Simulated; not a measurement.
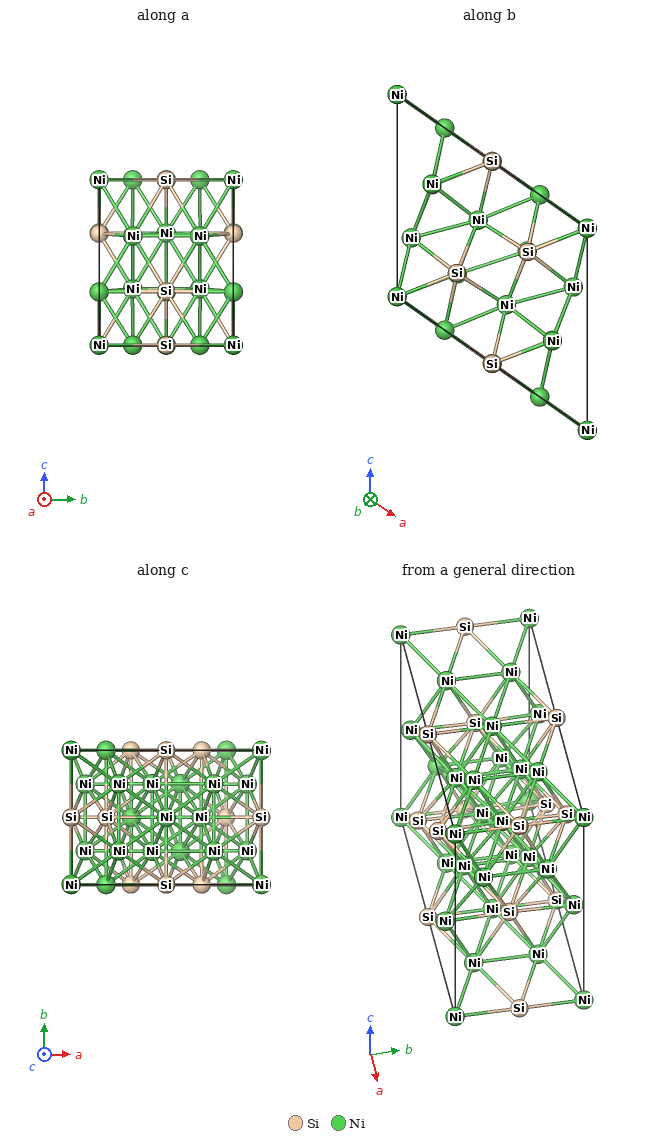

Ball-and-stick drawing of the structure, looking along the a axis, along the b axis, along the c axis and from a general direction. One conventional unit cell is outlined, and atoms on its boundary appear in each equivalent place.

Cell constants: a = 8.59 Å, b = 4.96 Å, c = 7.47 Å, α = 90.00°, β = 125.10°, γ = 90.00°.

Read off the composition.

SiNi3. The cell holds 6 Si, 18 Ni, counting shared atoms by their share.

Identify the Bravais lattice.

Base-centred monoclinic.

Does the bonding give isolated units, chains, sheets or a framework?

The bonds build a three-dimensional framework.

Provenance: a structure based on an entry of the Crystallography Open Database. Earlier steps of the study may have refined or changed the cell and positions. It was set up as input for a calculation with the program.

Cost: the PBE single point behind this (24 atoms in its input) lasted 6.6 s of wall time on 4 threads of Intel Xeon Platinum 8488C (Sapphire Rapids), with a peak memory of 0.41 GiB. The host was shared with other jobs. The program was a development build.
